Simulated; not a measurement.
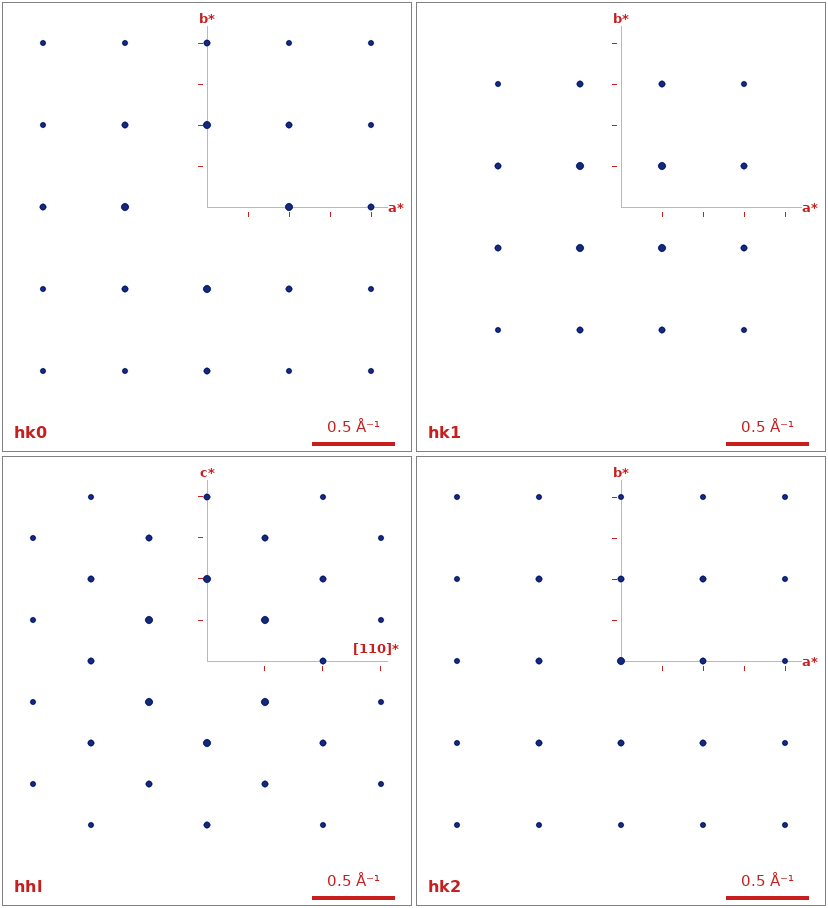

Simulated precession-type sections (X-rays; kinematic intensities, B = 0.5 Å²). The ticks mark integer indices of the conventional cell.

**Read the reciprocal cell and give the direct cell.**

a* = 0.252, b* = 0.252, c* = 0.252 Å⁻¹; the cell is cubic with a = 3.97 Å.

**List the systematic absences.**

Reflections are present only under these conditions. hkl: h + k = 2n, h + l = 2n; hk0: h = 2n, k = 2n; hhl: h + l = 2n; h00: h = 2n. The lattice is face-centred (F).

**Which space groups fit?**

The intensities have Laue symmetry m-3m (the hk0 layer shows 4mm, hk1 shows 4mm). With these conditions the candidates are F432 (No. 209), F-43m (No. 216), Fm-3m (No. 225). Diffraction geometry alone does not choose among them; the structure has Fm-3m. The compound is Pt. Structure: coordinates from a relaxation with the program, DFT PBE, scalar-relativistic, plane waves, PAW.

Timing: the PBE cell relaxation behind this took 12 s of wall time on one thread (processor not recorded). The program was a development build.
